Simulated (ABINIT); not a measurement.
Te: geometry relaxation (part 2 of 3)

Continued. System: Te (R-3m, 1 atom in the cell). Method: Kohn-Sham DFT of a periodic cell, LDA, PseudoDojo NC SR LDA v0.4.1 standard, no spin polarisation (ABINIT 10.8.3); cutoff 1088.46 eV, 7×7×7 k-mesh, fermi-dirac of 0.05 eV. The structure derives from a Materials Project entry.

Geometry of the input (Å; fractional positions):
```
2.3059  1.3313  1.6910
-2.3059  1.3313  1.6910
0.0000  -2.6626  1.6910
Te 0.5000  0.5000  0.5000
```

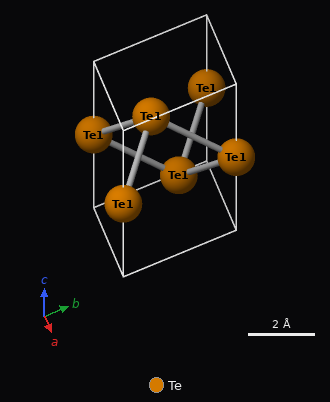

Fig. 1: The starting structure (ball-and-stick view of the cell 3 times as large as that of the calculation, set on its symmetry axes, seen at an oblique angle; atoms are numbered from 1 in the order of the input). An atom can appear more than once, as a periodic image.

Output, continued
```
     iter   Etot(hartree)      deltaE(h)  residm     vres2
 ETOT  1  -104.62604899416    -1.046E+02 9.106E-02 5.431E+01
 ETOT  2  -104.62997810901    -3.929E-03 7.843E-05 1.075E+00
 ETOT  3  -104.63006209204    -8.398E-05 4.000E-05 1.263E-01
 ETOT  4  -104.63006973805    -7.646E-06 1.363E-04 3.189E-03
 ETOT  5  -104.63006997635    -2.383E-07 1.730E-05 2.645E-05
 ETOT  6  -104.63006997738    -1.033E-09 1.458E-04 2.251E-07
 ETOT  7  -104.63006997739    -8.811E-12 1.151E-05 2.404E-09
 ETOT  8  -104.63006997739    -1.648E-12 1.219E-04 1.741E-11
 ETOT  9  -104.63006997739    -7.105E-13 7.948E-06 2.052E-13

 At SCF step    9       vres2   =  2.05E-13 < tolvrs=  1.00E-12 =>converged.

 Cartesian components of stress tensor (hartree/bohr^3)
  sigma(1 1)=  1.71355667E-06  sigma(3 2)=  0.00000000E+00
  sigma(2 2)=  1.71355885E-06  sigma(3 1)=  0.00000000E+00
  sigma(3 3)= -1.58603907E-05  sigma(2 1)=  0.00000000E+00

--- !ResultsGS
iteration_state: {dtset: 1, itime: 3, icycle: 1, }
comment   : Summary of ground state results
lattice_vectors:
- [  4.3139951,   2.4906862,   3.1815596, ]
- [ -4.3139951,   2.4906862,   3.1815596, ]
- [  0.0000000,  -4.9813725,   3.1815596, ]
lattice_lengths: [   5.91070,    5.91070,    5.91070, ]
lattice_angles: [ 93.750,  93.750,  93.750, ] # degrees, (23, 13, 12)
lattice_volume:   2.0511149E+02
convergence: {deltae: -7.105E-13, res2:  2.052E-13, residm:  7.948E-06, diffor: null, }
etotal    :  -1.04630070E+02
entropy   :   0.00000000E+00
fermie    :   2.16105076E-01
cartesian_stress_tensor: # hartree/bohr^3
- [  1.71355667E-06,   0.00000000E+00,   0.00000000E+00, ]
- [  0.00000000E+00,   1.71355885E-06,   0.00000000E+00, ]
- [  0.00000000E+00,   0.00000000E+00,  -1.58603907E-05, ]
pressure_GPa:   1.2193E-01
xred      :
- [  5.0000E-01,   5.0000E-01,   5.0000E-01, Te]
cartesian_forces: # hartree/bohr
- [ -0.00000000E+00,  -0.00000000E+00,  -0.00000000E+00, ]
force_length_stats: {min:   0.00000000E+00, max:   0.00000000E+00, mean:   0.00000000E+00, }
...

 Integrated electronic density in atomic spheres:
 ------------------------------------------------
 Atom  Sphere_radius  Integrated_density
    1        2.00000         11.93207145

---OUTPUT-----------------------------------------------------------------------

 Cartesian coordinates (xcart) [bohr]
  0.00000000000000E+00  1.33226762955019E-15  4.77233941136815E+00
 Reduced coordinates (xred)
  5.00000000000000E-01  5.00000000000000E-01  5.00000000000000E-01
 Cartesian forces (fcart) [Ha/bohr]; max,rms= 0.00000E+00 0.00000E+00 (free atoms)
 -0.00000000000000E+00 -0.00000000000000E+00 -0.00000000000000E+00
 Gradient of E wrt nuclear positions in reduced coordinates (gred)
  0.00000000000000E+00  0.00000000000000E+00 -0.00000000000000E+00
 Scale of Primitive Cell (acell) [bohr]
  5.91070160698161E+00  5.91070160698161E+00  5.91070160673199E+00
 Real space primitive translations (rprimd) [bohr]
  4.31399512788162E+00  2.49068624816773E+00  3.18155960757876E+00
 -4.31399512788162E+00  2.49068624816773E+00  3.18155960757876E+00
  0.00000000000000E+00 -4.98137249633546E+00  3.18155960757876E+00
 Unitary Cell Volume (ucvol) [Bohr^3]=  2.05111489228157E+02
 Angles (23,13,12)= [degrees]
  9.37496137381474E+01  9.37496137381474E+01  9.37496137428385E+01
 Lengths [Bohr]
  5.91070160698161E+00  5.91070160698161E+00  5.91070160673199E+00
 Stress tensor in cartesian coordinates (strten) [Ha/bohr^3]
  1.71355667214108E-06  0.00000000000000E+00  0.00000000000000E+00
  0.00000000000000E+00  1.71355885258094E-06  0.00000000000000E+00
  0.00000000000000E+00  0.00000000000000E+00 -1.58603906690400E-05
 Total energy (etotal) [Ha]= -1.04630069977391E+02

 Difference of energy with previous step (new-old):
           Absolute (Ha)=-8.77202E-05
           Relative     =-8.38384E-07

--- Iteration: ( 4/50) Internal Cycle: (1/1)
--------------------------------------------------------------------------------

---SELF-CONSISTENT-FIELD CONVERGENCE--------------------------------------------

--- !BeginCycle
iteration_state: {dtset: 1, itime: 4, icycle: 1, }
solver: {iscf: 7, nstep: 80, nline: 4, wfoptalg: 0, }
tolerances: {tolvrs: 1.00E-12, }
...

     iter   Etot(hartree)      deltaE(h)  residm     vres2
 ETOT  1  -104.63006634201    -1.046E+02 4.054E-06 6.660E-02
 ETOT  2  -104.63007135358    -5.012E-06 3.362E-06 1.259E-03
 ETOT  3  -104.63007145692    -1.033E-07 1.911E-05 1.481E-04
 ETOT  4  -104.63007146588    -8.959E-09 2.250E-06 3.843E-06
 ETOT  5  -104.63007146618    -2.927E-10 1.327E-05 4.192E-08
 ETOT  6  -104.63007146618    -5.400E-13 1.492E-06 4.915E-10
 ETOT  7  -104.63007146618    -4.547E-13 9.206E-06 5.371E-12
 ETOT  8  -104.63007146618     2.842E-13 9.935E-07 2.229E-14

 At SCF step    8       vres2   =  2.23E-14 < tolvrs=  1.00E-12 =>converged.

 Cartesian components of stress tensor (hartree/bohr^3)
  sigma(1 1)=  3.10931111E-06  sigma(3 2)=  0.00000000E+00
  sigma(2 2)=  3.10931329E-06  sigma(3 1)=  0.00000000E+00
  sigma(3 3)= -1.44182627E-05  sigma(2 1)=  0.00000000E+00

--- !ResultsGS
iteration_state: {dtset: 1, itime: 4, icycle: 1, }
comment   : Summary of ground state results
lattice_vectors:
- [  4.3144253,   2.4909346,   3.1831874, ]
- [ -4.3144253,   2.4909346,   3.1831874, ]
- [  0.0000000,  -4.9818692,   3.1831874, ]
lattice_lengths: [   5.91200,    5.91200,    5.91200, ]
lattice_angles: [ 93.735,  93.735,  93.735, ] # degrees, (23, 13, 12)
lattice_volume:   2.0525735E+02
convergence: {deltae:  2.842E-13, res2:  2.229E-14, residm:  9.935E-07, diffor: null, }
etotal    :  -1.04630071E+02
entropy   :   0.00000000E+00
fermie    :   2.15752675E-01
cartesian_stress_tensor: # hartree/bohr^3
- [  3.10931111E-06,   0.00000000E+00,   0.00000000E+00, ]
- [  0.00000000E+00,   3.10931329E-06,   0.00000000E+00, ]
- [  0.00000000E+00,   0.00000000E+00,  -1.44182627E-05, ]
pressure_GPa:   8.0414E-02
xred      :
- [  5.0000E-01,   5.0000E-01,   5.0000E-01, Te]
cartesian_forces: # hartree/bohr
- [ -0.00000000E+00,  -0.00000000E+00,  -0.00000000E+00, ]
force_length_stats: {min:   0.00000000E+00, max:   0.00000000E+00, mean:   0.00000000E+00, }
...

 Integrated electronic density in atomic spheres:
 ------------------------------------------------
 Atom  Sphere_radius  Integrated_density
    1        2.00000         11.93368314

---OUTPUT-----------------------------------------------------------------------

 Cartesian coordinates (xcart) [bohr]
  4.44089209850063E-16  0.00000000000000E+00  4.77478102863767E+00
 Reduced coordinates (xred)
  5.00000000000000E-01  5.00000000000000E-01  5.00000000000000E-01
 Cartesian forces (fcart) [Ha/bohr]; max,rms= 0.00000E+00 0.00000E+00 (free atoms)
 -0.00000000000000E+00 -0.00000000000000E+00 -0.00000000000000E+00
 Gradient of E wrt nuclear positions in reduced coordinates (gred)
  0.00000000000000E+00  0.00000000000000E+00 -0.00000000000000E+00
 Scale of Primitive Cell (acell) [bohr]
  5.91199646946632E+00  5.91199646946632E+00  5.91199646921671E+00
 Real space primitive translations (rprimd) [bohr]
  4.31442526896632E+00  2.49093459023875E+00  3.18318735242511E+00
 -4.31442526896632E+00  2.49093459023875E+00  3.18318735242511E+00
  0.00000000000000E+00 -4.98186918047751E+00  3.18318735242511E+00
 Unitary Cell Volume (ucvol) [Bohr^3]=  2.05257353665718E+02
 Angles (23,13,12)= [degrees]
  9.37350142373860E+01  9.37350142373860E+01  9.37350142420765E+01
 Lengths [Bohr]
  5.91199646946632E+00  5.91199646946632E+00  5.91199646921671E+00
 Stress tensor in cartesian coordinates (strten) [Ha/bohr^3]
  3.10931111367069E-06  0.00000000000000E+00  0.00000000000000E+00
  0.00000000000000E+00  3.10931329123090E-06  0.00000000000000E+00
  0.00000000000000E+00  0.00000000000000E+00 -1.44182627215810E-05
 Total energy (etotal) [Ha]= -1.04630071466177E+02

 Difference of energy with previous step (new-old):
           Absolute (Ha)=-1.48879E-06
           Relative     =-1.42290E-08

--- Iteration: ( 5/50) Internal Cycle: (1/1)
--------------------------------------------------------------------------------

---SELF-CONSISTENT-FIELD CONVERGENCE--------------------------------------------

--- !BeginCycle
iteration_state: {dtset: 1, itime: 5, icycle: 1, }
solver: {iscf: 7, nstep: 80, nline: 4, wfoptalg: 0, }
tolerances: {tolvrs: 1.00E-12, }
...

     iter   Etot(hartree)      deltaE(h)  residm     vres2
 ETOT  1  -104.62980995168    -1.046E+02 1.457E-04 3.101E+00
 ETOT  2  -104.63007907818    -2.691E-04 7.386E-06 5.578E-02
 ETOT  3  -104.63008404067    -4.962E-06 1.246E-06 6.485E-03
 ETOT  4  -104.63008441243    -3.718E-07 3.840E-06 1.710E-04
 ETOT  5  -104.63008442648    -1.406E-08 2.991E-07 3.672E-06
 ETOT  6  -104.63008442667    -1.844E-10 7.955E-07 4.055E-08
 ETOT  7  -104.63008442667    -1.066E-12 1.146E-07 2.857E-10
 ETOT  8  -104.63008442667    -8.242E-13 3.782E-07 1.184E-12
 ETOT  9  -104.63008442667     9.805E-13 6.369E-08 1.078E-14

 At SCF step    9       vres2   =  1.08E-14 < tolvrs=  1.00E-12 =>converged.

 Cartesian components of stress tensor (hartree/bohr^3)
  sigma(1 1)=  1.00306357E-05  sigma(3 2)=  0.00000000E+00
  sigma(2 2)=  1.00306379E-05  sigma(3 1)=  0.00000000E+00
  sigma(3 3)= -3.49002858E-06  sigma(2 1)=  0.00000000E+00

--- !ResultsGS
iteration_state: {dtset: 1, itime: 5, icycle: 1, }
comment   : Summary of ground state results
lattice_vectors:
- [  4.3115499,   2.4892745,   3.2023360, ]
- [ -4.3115499,   2.4892745,   3.2023360, ]
- [  0.0000000,  -4.9785490,   3.2023360, ]
lattice_lengths: [   5.91954,    5.91954,    5.91954, ]
lattice_angles: [ 93.498,  93.498,  93.498, ] # degrees, (23, 13, 12)
lattice_volume:   2.0621694E+02
convergence: {deltae:  9.805E-13, res2:  1.078E-14, residm:  6.369E-08, diffor: null, }
etotal    :  -1.04630084E+02
entropy   :   0.00000000E+00
fermie    :   2.13212256E-01
cartesian_stress_tensor: # hartree/bohr^3
- [  1.00306357E-05,   0.00000000E+00,   0.00000000E+00, ]
- [  0.00000000E+00,   1.00306379E-05,   0.00000000E+00, ]
- [  0.00000000E+00,   0.00000000E+00,  -3.49002858E-06, ]
pressure_GPa:  -1.6251E-01
xred      :
- [  5.0000E-01,   5.0000E-01,   5.0000E-01, Te]
cartesian_forces: # hartree/bohr
- [ -0.00000000E+00,  -0.00000000E+00,  -0.00000000E+00, ]
force_length_stats: {min:   0.00000000E+00, max:   0.00000000E+00, mean:   0.00000000E+00, }
...

 Integrated electronic density in atomic spheres:
 ------------------------------------------------
 Atom  Sphere_radius  Integrated_density
    1        2.00000         11.92578872

---OUTPUT-----------------------------------------------------------------------

 Cartesian coordinates (xcart) [bohr]
  0.00000000000000E+00  4.44089209850063E-16  4.80350396221950E+00
 Reduced coordinates (xred)
  5.00000000000000E-01  5.00000000000000E-01  5.00000000000000E-01
 Cartesian forces (fcart) [Ha/bohr]; max,rms= 0.00000E+00 0.00000E+00 (free atoms)
 -0.00000000000000E+00 -0.00000000000000E+00 -0.00000000000000E+00
 Gradient of E wrt nuclear positions in reduced coordinates (gred)
  0.00000000000000E+00  0.00000000000000E+00 -0.00000000000000E+00
 Scale of Primitive Cell (acell) [bohr]
  5.91953591847126E+00  5.91953591847126E+00  5.91953591822230E+00
 Real space primitive translations (rprimd) [bohr]
  4.31154987755033E+00  2.48927448223084E+00  3.20233597481300E+00
 -4.31154987755033E+00  2.48927448223084E+00  3.20233597481300E+00
  0.00000000000000E+00 -4.97854896446167E+00  3.20233597481300E+00
 Unitary Cell Volume (ucvol) [Bohr^3]=  2.06216943845197E+02
 Angles (23,13,12)= [degrees]
  9.34980720371608E+01  9.34980720371608E+01  9.34980720418418E+01
 Lengths [Bohr]
  5.91953591847126E+00  5.91953591847126E+00  5.91953591822230E+00
 Stress tensor in cartesian coordinates (strten) [Ha/bohr^3]
  1.00306357158943E-05  0.00000000000000E+00  0.00000000000000E+00
  0.00000000000000E+00  1.00306378743344E-05  0.00000000000000E+00
  0.00000000000000E+00  0.00000000000000E+00 -3.49002857753279E-06
 Total energy (etotal) [Ha]= -1.04630084426670E+02

 Difference of energy with previous step (new-old):
           Absolute (Ha)=-1.29605E-05
           Relative     =-1.23870E-07

--- Iteration: ( 6/50) Internal Cycle: (1/1)
--------------------------------------------------------------------------------

---SELF-CONSISTENT-FIELD CONVERGENCE--------------------------------------------

--- !BeginCycle
iteration_state: {dtset: 1, itime: 6, icycle: 1, }
solver: {iscf: 7, nstep: 80, nline: 4, wfoptalg: 0, }
tolerances: {tolvrs: 1.00E-12, }
...

     iter   Etot(hartree)      deltaE(h)  residm     vres2
 ETOT  1  -104.62997698842    -1.046E+02 6.179E-03 8.097E-01
 ETOT  2  -104.63009142374    -1.144E-04 6.517E-05 1.043E-02
 ETOT  3  -104.63009283711    -1.413E-06 1.805E-05 7.913E-04
 ETOT  4  -104.63009287773    -4.062E-08 1.182E-06 2.282E-05
 ETOT  5  -104.63009287969    -1.961E-09 1.003E-06 1.115E-06
 ETOT  6  -104.63009287975    -5.828E-11 6.052E-08 8.680E-09
 ETOT  7  -104.63009287975     1.137E-12 3.379E-08 6.031E-11
 ETOT  8  -104.63009287975    -6.679E-13 5.341E-08 4.365E-13

 At SCF step    8       vres2   =  4.36E-13 < tolvrs=  1.00E-12 =>converged.

 Cartesian components of stress tensor (hartree/bohr^3)
  sigma(1 1)=  9.37049560E-06  sigma(3 2)=  0.00000000E+00
  sigma(2 2)=  9.37049775E-06  sigma(3 1)=  0.00000000E+00
  sigma(3 3)=  2.89465105E-06  sigma(2 1)=  0.00000000E+00

--- !ResultsGS
iteration_state: {dtset: 1, itime: 6, icycle: 1, }
comment   : Summary of ground state results
lattice_vectors:
- [  4.3028846,   2.4842716,   3.2204994, ]
- [ -4.3028846,   2.4842716,   3.2204994, ]
- [  0.0000000,  -4.9685431,   3.2204994, ]
lattice_lengths: [   5.92098,    5.92098,    5.92098, ]
lattice_angles: [ 93.224,  93.224,  93.224, ] # degrees, (23, 13, 12)
lattice_volume:   2.0655382E+02
convergence: {deltae: -6.679E-13, res2:  4.365E-13, residm:  5.341E-08, diffor: null, }
etotal    :  -1.04630093E+02
entropy   :   0.00000000E+00
fermie    :   2.11986111E-01
cartesian_stress_tensor: # hartree/bohr^3
- [  9.37049560E-06,   0.00000000E+00,   0.00000000E+00, ]
- [  0.00000000E+00,   9.37049775E-06,   0.00000000E+00, ]
- [  0.00000000E+00,   0.00000000E+00,   2.89465105E-06, ]
pressure_GPa:  -2.1218E-01
xred      :
- [  5.0000E-01,   5.0000E-01,   5.0000E-01, Te]
cartesian_forces: # hartree/bohr
- [ -0.00000000E+00,  -0.00000000E+00,  -0.00000000E+00, ]
force_length_stats: {min:   0.00000000E+00, max:   0.00000000E+00, mean:   0.00000000E+00, }
...

 Integrated electronic density in atomic spheres:
 ------------------------------------------------
 Atom  Sphere_radius  Integrated_density
    1        2.00000         11.93565212

---OUTPUT-----------------------------------------------------------------------

 Cartesian coordinates (xcart) [bohr]
  4.44089209850063E-16  0.00000000000000E+00  4.83074908424796E+00
 Reduced coordinates (xred)
  5.00000000000000E-01  5.00000000000000E-01  5.00000000000000E-01
 Cartesian forces (fcart) [Ha/bohr]; max,rms= 0.00000E+00 0.00000E+00 (free atoms)
 -0.00000000000000E+00 -0.00000000000000E+00 -0.00000000000000E+00
 Gradient of E wrt nuclear positions in reduced coordinates (gred)
  0.00000000000000E+00  0.00000000000000E+00 -0.00000000000000E+00
 Scale of Primitive Cell (acell) [bohr]
  5.92098277988144E+00  5.92098277988144E+00  5.92098277963354E+00
 Real space primitive translations (rprimd) [bohr]
  4.30288456412120E+00  2.48427156119032E+00  3.22049938949864E+00
 -4.30288456412120E+00  2.48427156119032E+00  3.22049938949864E+00
  0.00000000000000E+00 -4.96854312238063E+00  3.22049938949864E+00
 Unitary Cell Volume (ucvol) [Bohr^3]=  2.06553821567496E+02
 Angles (23,13,12)= [degrees]
  9.32239012346597E+01  9.32239012346597E+01  9.32239012393299E+01
 Lengths [Bohr]
  5.92098277988144E+00  5.92098277988144E+00  5.92098277963354E+00
 Stress tensor in cartesian coordinates (strten) [Ha/bohr^3]
  9.37049560289019E-06  0.00000000000000E+00  0.00000000000000E+00
  0.00000000000000E+00  9.37049775419363E-06  0.00000000000000E+00
  0.00000000000000E+00  0.00000000000000E+00  2.89465104637288E-06
 Total energy (etotal) [Ha]= -1.04630092879746E+02

 Difference of energy with previous step (new-old):
           Absolute (Ha)=-8.45308E-06
           Relative     =-8.07901E-08

--- Iteration: ( 7/50) Internal Cycle: (1/1)
--------------------------------------------------------------------------------
```

The LDA cell relaxation behind this needed 75 s of wall time on 4 MPI ranks of Intel Xeon Platinum 8488C (Sapphire Rapids). Launch command: `mpirun --bind-to none -np 4 abinit run.abi > log 2>&1`. The host was shared with other jobs.
